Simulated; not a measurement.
Zr6BH3O12: single-point calculation (part 2 of 2)

Continued. System: Zr6BH3O12 (slab, 44 atoms in the cell). Method: DFT PBE+D3(BJ), scalar-relativistic, plane waves, PAW, no spin polarisation; cutoff 420 eV, 3×3×1 k-mesh, Gaussian smearing of 0.05 eV. The structure derives from an entry of the Crystallography Open Database. It belongs to a series of runs on one base structure; here: the whole at its places in the relaxed adsorbed structure.

Output, continued
```
  k-point 0: bands = ["-48.6086", "-48.5806", "-48.5772", "-48.5620", "-48.5570", "-48.5443", "-48.5304", "-48.5077", "-48.4987", "-48.3978", "-48.3545", "-48.3074", "-27.0947", "-27.0868", "-27.0859", "-27.0090", "-26.9856", "-26.9836", "-26.9785", "-26.8565", "-26.8443", "-26.8001", "-26.7434", "-26.6808", "-26.6789", "-26.6741", "-26.5696", "-26.5557", "-26.5519", "-26.5472", "-26.5429", "-26.5307", "-26.5138", "-26.4791", "-26.4747", "-26.4733", "-26.4667", "-26.4516", "-26.4494", "-26.4432",
      "-26.4160", "-26.3952", "-26.3951", "-26.3618", "-26.3503", "-26.2719", "-26.2123", "-26.1866", "-18.4173", "-17.5888", "-17.5879", "-17.5789", "-17.5466", "-17.4507", "-17.1091", "-17.0805", "-17.0666", "-16.9196", "-16.9123", "-16.8938", "-16.7446", "-16.7380", "-16.7155", "-16.5457", "-16.0163", "-16.0138", "-16.0120", "-15.8709", "-15.8051", "-15.7780", "-15.7552", "-15.6857", "-10.4537", "-6.0047", "-6.0005", "-5.9956", "-5.5203", "-5.5195", "-5.3702", "-5.1863",
      "-4.8515", "-4.8237", "-4.7847", "-4.7524", "-4.7522", "-4.6220", "-4.5854", "-4.5426", "-4.5339", "-4.5311", "-4.4920", "-4.4717", "-4.4422", "-4.4133", "-4.0103", "-3.9912", "-3.9437", "-3.9294", "-3.9121", "-3.9077", "-3.8592", "-3.5156", "-3.2928", "-3.2846", "-3.2409", "-3.0782", "-2.6576", "-2.6495", "-2.6467", "-2.6314", "-2.4004", "-2.3970", "-2.3964", "-2.3914", "-2.3781", "-2.2959", "-2.2678", "-2.0965", "-2.0873", "-2.0562",
      "-2.0428", "-2.0349", "-2.0213", "-1.9694", "-1.9482", "-1.9249", "-1.9181", "-1.9138", "-1.8914", "-1.8712", "-1.8371", "-1.7946", "-1.7128", "-1.5401", "-1.5206", "-1.4994", "-1.3155", "-1.2969", "-1.2866", "-1.1503", "-1.1454", "-1.0434", "-0.9275", "-0.9055", "-0.8866", "-0.8474", "-0.8391", "-0.6668", "-0.5731", "-0.5139", "3.0718", "3.0822", "3.3707", "3.3953", "3.4480", "3.4628", "3.5043", "3.5605", "3.5633", "3.5716",
      "3.5927", "3.6100", "3.6660", "3.6710", "3.6783", "3.6991", "3.7658", "3.9829", "4.0060", "4.0206", "4.0252", "4.1506", "4.2437", "4.2605", "4.2702", "4.3777", "4.6616", "4.6630", "4.6681", "4.9080", "4.9370", "5.0056", "5.1295", "5.5300", "5.7339", "5.7541", "5.7622", "5.7880", "5.8810", "5.9169", "5.9549", "6.0167", "6.0407", "6.0711"]
  k-point 1: bands = ["-48.6009", "-48.5865", "-48.5773", "-48.5636", "-48.5517", "-48.5450", "-48.5327", "-48.5066", "-48.5018", "-48.3976", "-48.3541", "-48.3085", "-27.0157", "-27.0085", "-26.9842", "-26.9659", "-26.9235", "-26.9216", "-26.8964", "-26.7986", "-26.7859", "-26.7671", "-26.7612", "-26.7260", "-26.7088", "-26.6790", "-26.6060", "-26.6043", "-26.5797", "-26.5760", "-26.5670", "-26.5623", "-26.5351", "-26.5282", "-26.5213", "-26.5119", "-26.4923", "-26.4755", "-26.4554", "-26.4484",
      "-26.4342", "-26.4225", "-26.4149", "-26.3965", "-26.3762", "-26.2913", "-26.2792", "-26.2308", "-18.1126", "-17.6128", "-17.4003", "-17.3883", "-17.3312", "-17.2378", "-17.1289", "-17.0860", "-17.0830", "-16.9693", "-16.9256", "-16.9098", "-16.7581", "-16.7185", "-16.7040", "-16.6956", "-16.1487", "-16.1075", "-16.1067", "-16.0310", "-15.9018", "-15.8762", "-15.8417", "-15.8105", "-10.4532", "-5.6226", "-5.6113", "-5.5333", "-5.3484", "-5.2924", "-5.2042", "-5.1033",
      "-4.9759", "-4.9713", "-4.8094", "-4.7707", "-4.6494", "-4.6111", "-4.5874", "-4.5815", "-4.5586", "-4.4922", "-4.3700", "-4.3615", "-4.1964", "-4.1536", "-4.1062", "-4.0914", "-4.0609", "-3.9436", "-3.8174", "-3.8084", "-3.6345", "-3.5729", "-3.4889", "-3.4630", "-3.3981", "-3.2097", "-3.1681", "-3.0733", "-3.0483", "-2.9101", "-2.8990", "-2.7591", "-2.7379", "-2.6882", "-2.5531", "-2.5120", "-2.3880", "-2.3382", "-2.2888", "-2.2307",
      "-2.1968", "-2.1661", "-2.0849", "-2.0633", "-1.9725", "-1.9137", "-1.8740", "-1.7783", "-1.7104", "-1.6413", "-1.5927", "-1.4652", "-1.4412", "-1.4075", "-1.3606", "-1.3296", "-1.3202", "-1.2812", "-1.2666", "-1.2482", "-1.1799", "-1.0528", "-0.9474", "-0.9284", "-0.8636", "-0.8383", "-0.8143", "-0.7243", "-0.6236", "-0.6042", "3.2772", "3.3002", "3.3932", "3.4674", "3.5017", "3.5261", "3.6091", "3.6403", "3.6509", "3.6759",
      "3.6880", "3.7385", "3.7947", "3.8314", "3.8564", "3.9333", "3.9780", "4.0040", "4.0258", "4.0650", "4.1132", "4.2008", "4.2211", "4.2584", "4.2972", "4.5884", "4.6100", "4.6656", "4.6757", "4.9535", "5.0284", "5.1230", "5.2123", "5.7819", "5.8623", "5.8766", "5.9217", "5.9396", "5.9909", "6.0107", "6.1452", "6.3092", "6.3453", "6.4285"]
  k-point 2: bands = ["-48.6011", "-48.5855", "-48.5784", "-48.5634", "-48.5517", "-48.5450", "-48.5327", "-48.5065", "-48.5018", "-48.3971", "-48.3548", "-48.3082", "-27.0151", "-27.0091", "-26.9843", "-26.9653", "-26.9273", "-26.9184", "-26.8968", "-26.7963", "-26.7889", "-26.7671", "-26.7616", "-26.7262", "-26.7075", "-26.6787", "-26.6068", "-26.6041", "-26.5790", "-26.5765", "-26.5664", "-26.5613", "-26.5344", "-26.5269", "-26.5226", "-26.5137", "-26.4906", "-26.4756", "-26.4557", "-26.4476",
      "-26.4395", "-26.4155", "-26.4129", "-26.4033", "-26.3643", "-26.3061", "-26.2912", "-26.2148", "-18.1126", "-17.6128", "-17.4015", "-17.3877", "-17.3311", "-17.2381", "-17.1273", "-17.0945", "-17.0786", "-16.9672", "-16.9216", "-16.9138", "-16.7622", "-16.7128", "-16.7064", "-16.6955", "-16.1488", "-16.1079", "-16.1062", "-16.0311", "-15.9060", "-15.8598", "-15.8434", "-15.8191", "-10.4531", "-5.6158", "-5.6094", "-5.5414", "-5.3451", "-5.2925", "-5.2048", "-5.1057",
      "-4.9746", "-4.9703", "-4.8093", "-4.7727", "-4.6686", "-4.6052", "-4.5929", "-4.5784", "-4.5363", "-4.4957", "-4.3775", "-4.3667", "-4.1909", "-4.1551", "-4.1169", "-4.0926", "-4.0592", "-3.9284", "-3.8126", "-3.8070", "-3.6313", "-3.5814", "-3.4751", "-3.4583", "-3.4073", "-3.2210", "-3.1650", "-3.1131", "-3.0051", "-2.9078", "-2.9010", "-2.7670", "-2.7468", "-2.6890", "-2.5374", "-2.5115", "-2.3861", "-2.3527", "-2.2886", "-2.2239",
      "-2.1871", "-2.1585", "-2.0917", "-2.0688", "-1.9698", "-1.9190", "-1.8555", "-1.8111", "-1.7100", "-1.6322", "-1.5971", "-1.4691", "-1.4374", "-1.4057", "-1.3627", "-1.3283", "-1.3173", "-1.2856", "-1.2593", "-1.2426", "-1.1948", "-1.0522", "-0.9500", "-0.9325", "-0.8584", "-0.8396", "-0.8124", "-0.7211", "-0.6293", "-0.6003", "3.2797", "3.2996", "3.3900", "3.4718", "3.5031", "3.5244", "3.6098", "3.6421", "3.6551", "3.6804",
      "3.6941", "3.7344", "3.7998", "3.8273", "3.8591", "3.9432", "3.9805", "4.0129", "4.0268", "4.0664", "4.1309", "4.1962", "4.2391", "4.2658", "4.3127", "4.5878", "4.6158", "4.6653", "4.6734", "4.9607", "4.9985", "5.0863", "5.2413", "5.7892", "5.8614", "5.8741", "5.9156", "5.9277", "5.9946", "6.0111", "6.1608", "6.2951", "6.3401", "6.4533"]
  k-point 4: bands = ["-48.6014", "-48.5836", "-48.5802", "-48.5632", "-48.5526", "-48.5447", "-48.5303", "-48.5114", "-48.4987", "-48.3964", "-48.3559", "-48.3078", "-27.0142", "-27.0106", "-26.9830", "-26.9650", "-26.9285", "-26.9196", "-26.8955", "-26.8067", "-26.7859", "-26.7696", "-26.7576", "-26.7263", "-26.7019", "-26.6790", "-26.6034", "-26.6031", "-26.5787", "-26.5738", "-26.5692", "-26.5616", "-26.5322", "-26.5302", "-26.5228", "-26.5127", "-26.4931", "-26.4727", "-26.4555", "-26.4492",
      "-26.4287", "-26.4163", "-26.4143", "-26.4028", "-26.3658", "-26.3209", "-26.3031", "-26.1973", "-18.1130", "-17.6131", "-17.4060", "-17.3813", "-17.3316", "-17.2401", "-17.1315", "-17.0886", "-17.0803", "-16.9698", "-16.9272", "-16.9061", "-16.7593", "-16.7166", "-16.7036", "-16.6938", "-16.1488", "-16.1078", "-16.1063", "-16.0314", "-15.9117", "-15.8680", "-15.8323", "-15.8185", "-10.4530", "-5.6183", "-5.6096", "-5.5388", "-5.3495", "-5.2932", "-5.2061", "-5.1034",
      "-4.9773", "-4.9723", "-4.8061", "-4.7706", "-4.6628", "-4.6202", "-4.5840", "-4.5722", "-4.5564", "-4.4897", "-4.3745", "-4.3597", "-4.1788", "-4.1565", "-4.1199", "-4.0876", "-4.0594", "-3.9330", "-3.8135", "-3.8099", "-3.6331", "-3.5766", "-3.4650", "-3.4471", "-3.4282", "-3.2150", "-3.1721", "-3.1068", "-3.0037", "-2.9097", "-2.9025", "-2.7724", "-2.7321", "-2.6878", "-2.5307", "-2.5155", "-2.4049", "-2.3443", "-2.2891", "-2.2373",
      "-2.1886", "-2.1627", "-2.0918", "-2.0650", "-1.9709", "-1.9322", "-1.8535", "-1.7936", "-1.7145", "-1.6537", "-1.5657", "-1.4771", "-1.4325", "-1.3986", "-1.3591", "-1.3310", "-1.3237", "-1.2819", "-1.2581", "-1.2283", "-1.1883", "-1.0628", "-0.9470", "-0.9325", "-0.8606", "-0.8367", "-0.8227", "-0.7189", "-0.6363", "-0.5968", "3.2764", "3.2937", "3.3981", "3.4642", "3.4998", "3.5322", "3.6099", "3.6331", "3.6531", "3.6763",
      "3.7059", "3.7324", "3.8046", "3.8418", "3.8691", "3.9270", "3.9784", "4.0096", "4.0179", "4.0510", "4.1451", "4.2031", "4.2441", "4.2780", "4.3125", "4.5891", "4.6169", "4.6654", "4.6746", "4.9463", "4.9766", "5.1218", "5.2095", "5.7705", "5.8371", "5.8767", "5.9187", "5.9265", "5.9747", "6.0175", "6.1662", "6.2662", "6.3464", "6.4550"]
```

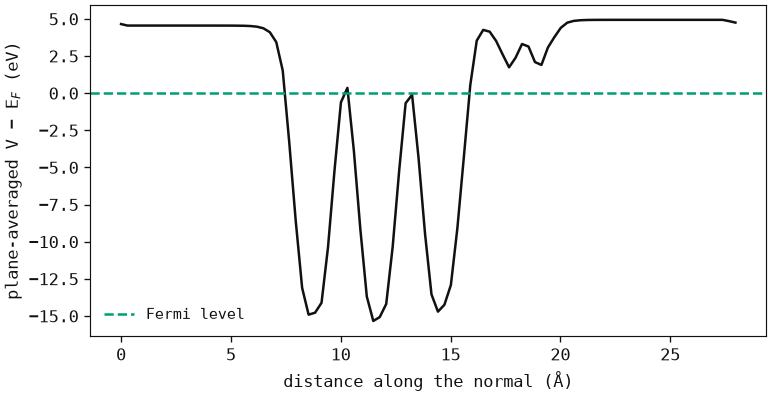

Figure 1. Plane average of the electrostatic potential energy of an electron across the cell, from the Fermi level. The vacuum level lies 4.94 eV above the Fermi level on the upper side and 4.55 eV on the lower.

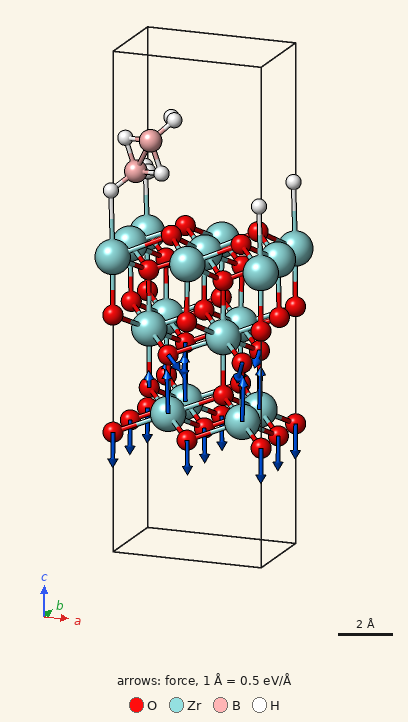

Figure 2. Forces on the atoms as blue arrows (ball-and-stick view of the cell of the calculation, with the vacuum cut short, seen slightly off an axis); the smallest are left out. The largest act on Zr6 (0.91 eV/Å); Zr7 (0.85 eV/Å); Zr5 (0.84 eV/Å); Zr8 (0.82 eV/Å), among others. Atoms are counted from 1 in the order of the input and aren't labelled in the picture. The geometry is not a stationary point of this energy.

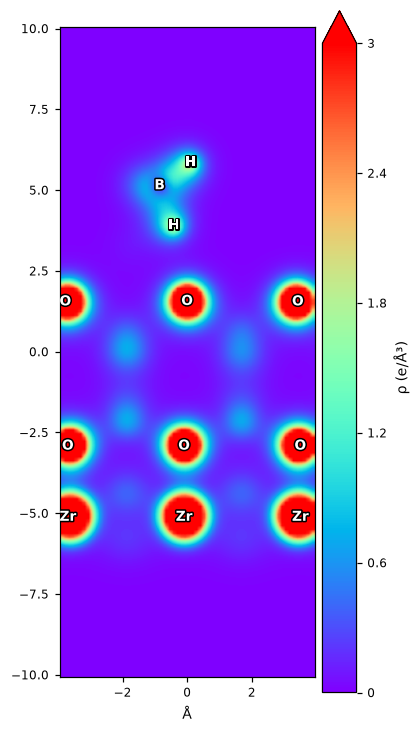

Figure 3. Valence charge density (pseudo) on the (11̄0) plane of the calculation cell, a cut from vacuum to vacuum. Atoms in the plane: Zr, O, B and H. B–H (1.20 Å): ρ at the midpoint is about 1.2 e/Å³. B–H (1.32 Å): the density is about 0.87 e/Å³ at the midpoint. Zr–O (2.20 Å): the density is about 0.53 e/Å³ at the midpoint. The density dies away to nearly zero in the vacuum. The fields are those of the smooth PAW valence density.

Cost: the PBE+D3(BJ) single point behind this (44 atoms in its input) took 34 s (wall time) on 8 threads of Arm Neoverse V1, with a peak memory of 5.1 GiB. The command was `dft run input.yaml --threads 8 --pin off --max-ram 20480MiB --backend cpu --events-out ev --progress --plain --runs-dir out`. The host was shared with other jobs. The program was a development build.
